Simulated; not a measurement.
The coordinates of a crystal:

```yaml
crystal:
  lattice:
    - [3.21843, 0.00000, 0.00000]
    - [0.00000, 5.31954, 0.00000]
    - [0.00000, 0.00000, 5.24303]
  atoms:
    - { symbol: Al, position: [0.50000, 0.83226, 0.99555] }
    - { symbol: Al, position: [0.50000, 0.16774, 0.49555] }
    - { symbol: N, position: [0.50000, 0.82897, 0.61945] }
    - { symbol: N, position: [0.50000, 0.17103, 0.11945] }
    - { symbol: Al, position: [0.00000, 0.33226, 0.99555] }
    - { symbol: Al, position: [0.00000, 0.66774, 0.49555] }
    - { symbol: N, position: [0.00000, 0.32897, 0.61945] }
    - { symbol: N, position: [0.00000, 0.67103, 0.11945] }
```

Q: Interpret the file: composition, symmetry and coordination.

A: The material is AlN. The structure has Cmc2_1 (No. 36) symmetry and a base-centred orthorhombic lattice. With Z = 4, the cell contains 4 Al, 4 N. Al sits among four N in a tetrahedral arrangement at 1.92 to 1.97 Å. The coordination shell of N holds four Al in a tetrahedral arrangement at 1.92 to 1.97 Å. The bonds build a three-dimensional framework.

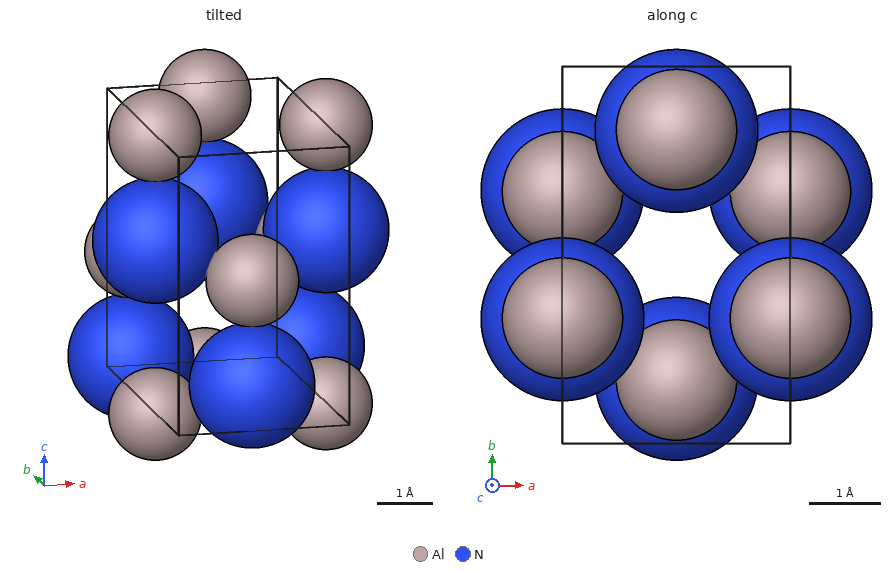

Crystal structure, space-filling style, seen slightly off an axis and along the c axis. The conventional unit cell is outlined; an atom on or near a face, edge or corner is repeated at each equivalent position.

The structure was taken from a structure based on an entry of the Crystallography Open Database. The cell was then strained or its atoms displaced on purpose. The program was used for an electronic-structure calculation on it.

At this level of theory the cell isn't at rest (stretched, at -9 GPa), so its distances can differ from those at equilibrium, the more so the softer the solid.

Timing: the PBE single point behind this (4 atoms in its input) took 3.5 s on 4 threads of Intel Xeon at 2.7 GHz, with a peak memory of 0.42 GiB. Command: `dft run input.yaml --threads 4 --pin off --max-ram 10240MiB --backend cpu --events-out ev --progress --plain --runs-dir out`. The host was shared, and the program was a development build.
